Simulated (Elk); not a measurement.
## BaTiO3: single-point calculation (part 2 of 2)

Continued. System: BaTiO3 (Pm-3m, 5 atoms in the cell). Method: DFT, TB-mBJ exchange potential with LDA correlation, all-electron APW+lo, Dirac cores, scalar-relativistic bands, no spin polarisation (Elk 11.2.3 (patched build)); R·Gmax 8, 6×6×6 k-mesh. The structure derives from an entry of the Crystallography Open Database. The run did not end well. It belongs to a series of runs on one base structure; here: TB-mBJ exchange potential.

Geometry of the input (Å; fractional positions):
```
4.0073  0.0000  0.0000
0.0000  4.0073  0.0000
0.0000  0.0000  4.0073
Ba 0.5000  0.5000  0.5000
Ti 0.0000  0.0000  0.0000
O  0.5000  0.0000  0.0000
O  0.0000  0.5000  0.0000
O  0.0000  0.0000  0.5000
```

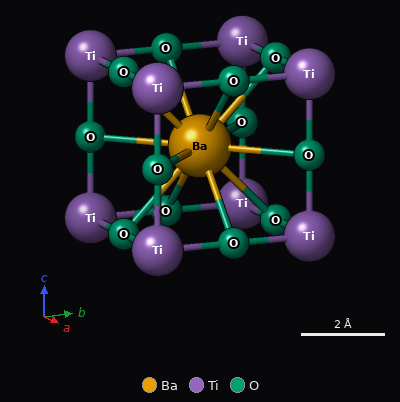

*The structure (ball-and-stick view of the cell of the calculation, seen slightly off an axis). An atom can appear more than once, as a periodic image.*

## INFO.OUT, continued
```
Species : 3 (O)
 parameters loaded from : O.in
 name : oxygen
 nuclear charge    :   -8.000000000
 electronic charge :    8.000000000
 atomic mass :    29165.12205
 muffin-tin radius :    1.480000000
 number of radial points in muffin-tin :    597
 inner part over the whole radius :   0.9029919451E-02
 number on inner part of muffin-tin    :    413
 approximate nuclear radius :   0.5115538663E-04
 number of mesh points to nuclear radius :    195
 atomic positions (lattice), magnetic fields (Cartesian) :
  1 :   0.00000000  0.50000000  0.50000000    0.00000000  0.00000000  0.00000000
  2 :   0.50000000  0.00000000  0.50000000    0.00000000  0.00000000  0.00000000
  3 :   0.50000000  0.50000000  0.00000000    0.00000000  0.00000000  0.00000000

Total number of atoms per unit cell :    5
Total muffin-tin volume :    124.8852572
 ratio of muffin-tin to unit cell volume :   0.2875802138

Spin treatment :
 spin-unpolarised

Number of Bravais lattice symmetries :   48
Number of crystal symmetries         :   48
Crystal has inversion symmetry
Real symmetric eigensolver will be used

k-point grid :      6     6     6
k-point offset :    0.000000000       0.000000000       0.000000000
k-point set is reduced with full crystal symmetry group
Total number of k-points :       20

Muffin-tin radius times maximum |G+k| :    8.000000000
 using average radius
Maximum |G+k| for APW functions       :    4.581901489
Maximum (1/2)|G+k|²                   :    10.49691063
Maximum |G| for potential and density :    16.00000000
Constant for pseudocharge density :    9
 order of it for each species :   16  16  16
 order of it for pair densities of each species (exact exchange by exxq0 0: 17) :   16  16   9
Radial integration step length :    4

G-vector grid sizes :     40    40    40
Number of G-vectors :    30047

Maximum angular momentum used for
 APW functions            :   10
 outer part of muffin-tin :    7
 inner part of muffin-tin :    3

Total nuclear charge    :   -102.0000000
Total core charge       :    52.00000000
Total valence charge    :    50.00000000
Total excess charge     :    0.000000000
Total electronic charge :    102.0000000

Effective Wigner radius, rₛ :    1.005436074

Number of empty states         :     40
Total number of valence states :     66
Total number of core states    :     52

Third-order local-orbitals added for an l without core states : T
Total number of local-orbitals :     74

Using Libxc version 7.0.0
Exchange-correlation functional :    100   208    12
 mgga_x_tb09; lda_c_pw
 gradient requirement :    6
 meta-GGA
 potential-only functional

Smearing type :    3
 Fermi-Dirac
Smearing width :   0.1000000000E-02
Effective electronic temperature (K) :    315.7750248

Mixing type :    1
 Adaptive linear mixing

Kohn-Sham potential initialised from atomic data

┌──────────────────────────────┐
│ Self-consistent loop started │
└──────────────────────────────┘

┌─────────────────┐
│ Loop number : 1 │
└─────────────────┘

Energies :
 Fermi                       :    -0.66715248183080
 sum of occupied eigenvalues :     -5928.0542560303
 electron kinetic            :      9944.1922781878
 core electron kinetic       :      9488.7148501711
 Coulomb                     :     -19022.770040600
 Coulomb potential           :     -15160.583721308
 nuclear-nuclear             :     -969.44020772669
 electron-nuclear            :     -20958.383399896
 Hartree                     :      2905.0535670225
 Madelung                    :     -11442.478179946
 xc potential                :     -711.66281290991
 exchange                    :      0.0000000000000
 correlation                 :      0.0000000000000
 electron entropic           :    -0.23948237615796E-11
 total energy                :     -9078.5777624126

Density of states at Fermi energy :   0.1001041047E-06
 (states/Hartree/unit cell)

Estimated indirect band gap :   0.6064021651E-01
 from k-point 10 to k-point 4
Estimated direct band gap   :   0.6077547282E-01
 at k-point 10

Charges :
 core                        :    52.00000000
 valence                     :    50.00000000
 interstitial                :    4.651784737
 muffin-tins (core leakage)
  species : 1 (Ba)
   atom 1                    :    53.22213494     (  0.4925966721E-04)
  species : 2 (Ti)
   atom 1                    :    18.55903001     ( -0.2287893857E-06)
  species : 3 (O)
   atom 1                    :    8.522350105     ( -0.9220690078E-07)
   atom 2                    :    8.522350105     ( -0.9220690078E-07)
   atom 3                    :    8.522350105     ( -0.9220690078E-07)
 total in muffin-tins        :    97.34821526
 total calculated charge     :    101.9992383
 total charge                :    102.0000000
 error                       :   0.7617331365E-03

Tran-Blaha '09 constant c :    1.598399312

┌─────────────────┐
│ Loop number : 2 │
└─────────────────┘

Energies :
 Fermi                       :    -0.12570547991219
 sum of occupied eigenvalues :     -5784.9647407651
 electron kinetic            :      9823.1096022306
 core electron kinetic       :      9415.2566208941
 Coulomb                     :     -18900.031785178
 Coulomb potential           :     -15063.385596661
 nuclear-nuclear             :     -969.44020772669
 electron-nuclear            :     -20811.324581843
 Hartree                     :      2880.7330043916
 Madelung                    :     -11368.338986848
 xc potential                :     -544.68874633505
 exchange                    :      0.0000000000000
 correlation                 :      0.0000000000000
 electron entropic           :    -0.16778758068168E-02
 total energy                :     -9076.9238608232

Density of states at Fermi energy :    527.6147720
 (states/Hartree/unit cell)

Estimated indirect band gap :   0.5871295671E-03
 from k-point 5 to k-point 7
Estimated direct band gap   :   0.1604782642E-02
 at k-point 6

Charges :
 core                        :    52.00000000
 valence                     :    50.00000000
 interstitial                :    6.245929659
 muffin-tins (core leakage)
  species : 1 (Ba)
   atom 1                    :    52.91500054     (  0.9611076359E-04)
  species : 2 (Ti)
   atom 1                    :    25.71337953     ( -0.2174720173E-06)
  species : 3 (O)
   atom 1                    :    5.708563422     (  0.5609173126E-08)
   atom 2                    :    5.708563422     (  0.5609173126E-08)
   atom 3                    :    5.708563422     (  0.5609173126E-08)
 total in muffin-tins        :    95.75407034
 total calculated charge     :    101.9994044
 total charge                :    102.0000000
 error                       :   0.5956312230E-03

Tran-Blaha '09 constant c :    1.431972392

RMS change in Kohn-Sham potential (target) :    9684.620747     (  0.6000000000    )
Absolute change in total energy (target)   :    1.653901589     (  0.1000000000E-06)

[... loops left out ...]

┌──────────────────┐
│ Loop number : 79 │
└──────────────────┘

Energies :
 Fermi                       :     0.33816523271763
 sum of occupied eigenvalues :     -5618.9761974970
 electron kinetic            :      9791.7495441151
 core electron kinetic       :      9414.7835335771
 Coulomb                     :     -18744.076427122
 Coulomb potential           :     -15049.589363187
 nuclear-nuclear             :     -969.44020772669
 electron-nuclear            :     -20514.666315424
 Hartree                     :      2740.0300960290
 Madelung                    :     -11219.281745528
 xc potential                :     -361.13637842552
 exchange                    :      0.0000000000000
 correlation                 :      0.0000000000000
 electron entropic           :    -0.22140059305602E-11
 total energy                :     -8952.3268830064

Density of states at Fermi energy :   0.1000582975E-06
 (states/Hartree/unit cell)

Estimated indirect band gap :   0.8962980468E-01
 from k-point 20 to k-point 1
Estimated direct band gap   :   0.9548336157E-01
 at k-point 1

Charges :
 core                        :    52.00000000
 valence                     :    50.00000000
 interstitial                :    9.474802906
 muffin-tins (core leakage)
  species : 1 (Ba)
   atom 1                    :    52.59339624     (  0.1577176480E-03)
  species : 2 (Ti)
   atom 1                    :    19.26811996     ( -0.1843521584E-06)
  species : 3 (O)
   atom 1                    :    6.887893630     (  0.9911690135E-07)
   atom 2                    :    6.887893630     (  0.9911690135E-07)
   atom 3                    :    6.887893630     (  0.9911690135E-07)
 total in muffin-tins        :    92.52519709
 total calculated charge     :    101.9990559
 total charge                :    102.0000000
 error                       :   0.9440692525E-03

Tran-Blaha '09 constant c :    1.378755074

RMS change in Kohn-Sham potential (target) :    2.233603119     (  0.6000000000    )
Absolute change in total energy (target)   :   0.6885965866E-02 (  0.1000000000E-06)

┌──────────────────┐
│ Loop number : 80 │
└──────────────────┘

Reached self-consistent loops maximum

Energies :
 Fermi                       :     0.33818113037603
 sum of occupied eigenvalues :     -5618.9741917701
 electron kinetic            :      9791.7503370443
 core electron kinetic       :      9414.7849882872
 Coulomb                     :     -18744.085899891
 Coulomb potential           :     -15049.582835336
 nuclear-nuclear             :     -969.44020772669
 electron-nuclear            :     -20514.686230140
 Hartree                     :      2740.0405379756
 Madelung                    :     -11219.294482223
 xc potential                :     -361.14169347821
 exchange                    :      0.0000000000000
 correlation                 :      0.0000000000000
 electron entropic           :    -0.22138300852316E-11
 total energy                :     -8952.3355628465

Density of states at Fermi energy :   0.1000503164E-06
 (states/Hartree/unit cell)

Estimated indirect band gap :   0.8949765715E-01
 from k-point 20 to k-point 1
Estimated direct band gap   :   0.9535803596E-01
 at k-point 1

Charges :
 core                        :    52.00000000
 valence                     :    50.00000000
 interstitial                :    9.474505796
 muffin-tins (core leakage)
  species : 1 (Ba)
   atom 1                    :    52.59336600     (  0.1577199246E-03)
  species : 2 (Ti)
   atom 1                    :    19.26930206     ( -0.1843364945E-06)
  species : 3 (O)
   atom 1                    :    6.887608715     (  0.9916375276E-07)
   atom 2                    :    6.887608715     (  0.9916375276E-07)
   atom 3                    :    6.887608715     (  0.9916375276E-07)
 total in muffin-tins        :    92.52549420
 total calculated charge     :    101.9990563
 total charge                :    102.0000000
 error                       :   0.9437440705E-03

Tran-Blaha '09 constant c :    1.378758272

┌──────────────────────────────┐
│ Self-consistent loop stopped │
└──────────────────────────────┘

Warning : core states of species 1 leak from the muffin-tin :   0.1577199246E-03

Wrote STATE.OUT
```

## File EVALCORE.OUT
```
Species :    1 (Ba), atom :    1
 n =  1, l =  0, k =  1 :   -1369.870198
 n =  2, l =  0, k =  1 :   -215.9309572
 n =  2, l =  1, k =  1 :   -203.1778771
 n =  2, l =  1, k =  2 :   -189.1179345
 n =  3, l =  0, k =  1 :   -45.20396877
 n =  3, l =  1, k =  1 :   -39.84791723
 n =  3, l =  1, k =  2 :   -37.12980745
 n =  3, l =  2, k =  2 :   -27.81591660
 n =  3, l =  2, k =  3 :   -27.23754921
 n =  4, l =  0, k =  1 :   -8.370571599
 n =  4, l =  1, k =  1 :   -6.426678460
 n =  4, l =  1, k =  2 :   -5.876068607

Species :    2 (Ti), atom :    1
 n =  1, l =  0, k =  1 :   -179.1438529
 n =  2, l =  0, k =  1 :   -19.43679213
 n =  2, l =  1, k =  1 :   -16.04124565
 n =  2, l =  1, k =  2 :   -15.82928782

Species :    3 (O), atom :    1
 n =  1, l =  0, k =  1 :   -18.49881351

Species :    3 (O), atom :    2
 n =  1, l =  0, k =  1 :   -18.49881351

Species :    3 (O), atom :    3
 n =  1, l =  0, k =  1 :   -18.49881351
```

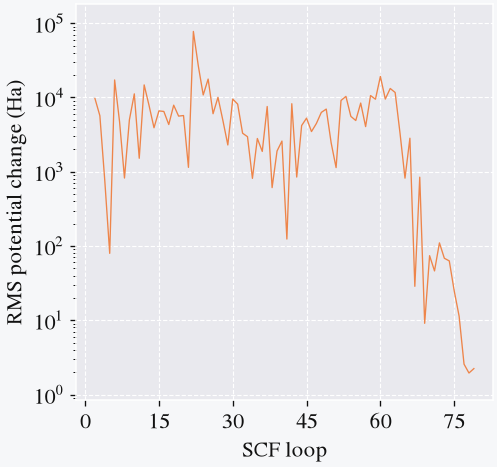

*Convergence of the self-consistent field: RMS potential change against the SCF loop.*

The residual comes down slowly and unevenly, and has reached only 2 when the run stops.

## Outcome

| quantity | value |
| --- | --- |
| outcome | not converged |
| space group (tolerance 0.01 Å) | Pm-3m (221) |
| energy without exchange and correlation | −8952.335563 hartree |
| Fermi energy | 0.338181 hartree |
| gap on the k-point mesh | 2.44 eV |
| wall time | 6.9 min (CPU time 13 min) |
| peak memory | 0.21 GiB |

The run did not converge. Its last values aren't those of a finished run. Warnings of the run: minimum eigenvalue less than minimum linearisation energy :   -34.19768150      -5.251500000 (in several loops); could not find 4 linearisation energies (in several loops); minimum eigenvalue less than minimum linearisation energy :   -31.59347004      -5.251500000 (in several loops); could not find 5 linearisation energies (in several loops); minimum eigenvalue less than minimum linearisation energy :   -90.24038624      -5.251500000 (in several loops).

Hardware: 2 threads of Arm Neoverse V1. The host was shared with other jobs.
